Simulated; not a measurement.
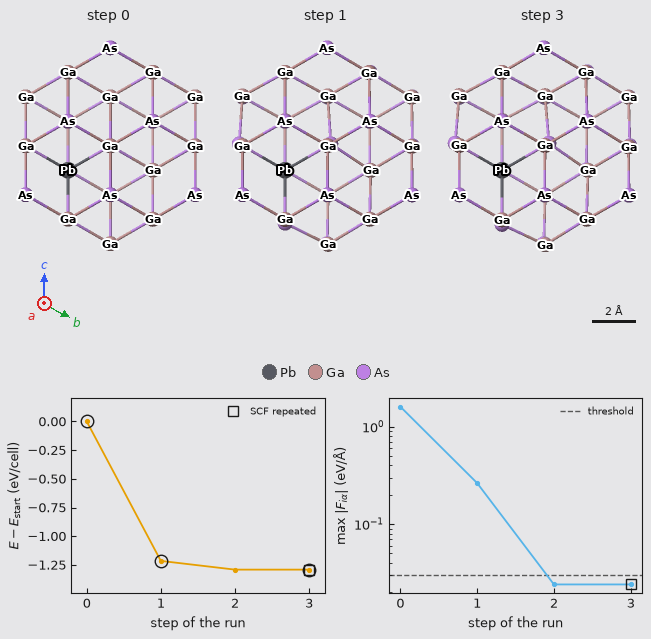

Frames of a relaxation of a defect cell of composition Ga₁₅As₁₆Pb, marked on the history of the run. The picture is a ball-and-stick view of the atoms within 5.8 Å of the atom that moves most (axes of the cell of the calculation (origin shifted)), seen along the a axis.

Computed with DFT PBEsol, scalar-relativistic, plane waves, PAW. Set-up: plane-wave cutoff 420 eV; k-point mesh 2 × 2 × 2; occupations gaussian; smearing width 0.02 eV; mesh shifted by (0.5, 0.5, 0.5); collinear spin; atoms relaxed in a fixed cell; force threshold 0.03 eV/Å; at most 40 steps.

Q: Describe the path.

A: Over 2 accepted moves (3 points after the start) the energy falls by 1.291 eV per cell of the calculation. Largest force component: 1.6 eV/Å at the start, 0.024 eV/Å at the end. 1 step only repeated the SCF at the same geometry. The largest moves, 0.26 Å, are those of As atoms. Largest moves by element: As 0.26 Å, Ga 0.06 Å. Pb stays in place. The lattice vectors keep their values. Some distances before and after: As–Pb 2.450 → 2.710 Å, As–Ga 2.450 → 2.424 Å, As–Ga 2.450 → 2.445 Å. Among the angles between lasting bonds that change: As–Ga–As 109.5° → 103.7°, Pb–As–Ga 109.5° → 104.3°, Ga–As–Ga 109.5° → 114.1°. The run took 2.6 min on 8 threads of Arm Neoverse V1 (shared host), peak memory 3.8 GiB. From step 0 to 1: As atoms move most (0.20 Å), energy −1.215 eV per cell of the calculation. From step 1 to 3: As atoms move most (0.06 Å), energy −75.9 meV per cell of the calculation.

```csv
step,"E − E(0), meV/atom","largest force component, eV/Å",note
0,0.00,1.6027,
1,-37.98,0.2637,
2,-40.36,0.0240,
3,-40.36,0.0240,"same geometry, SCF repeated"
```
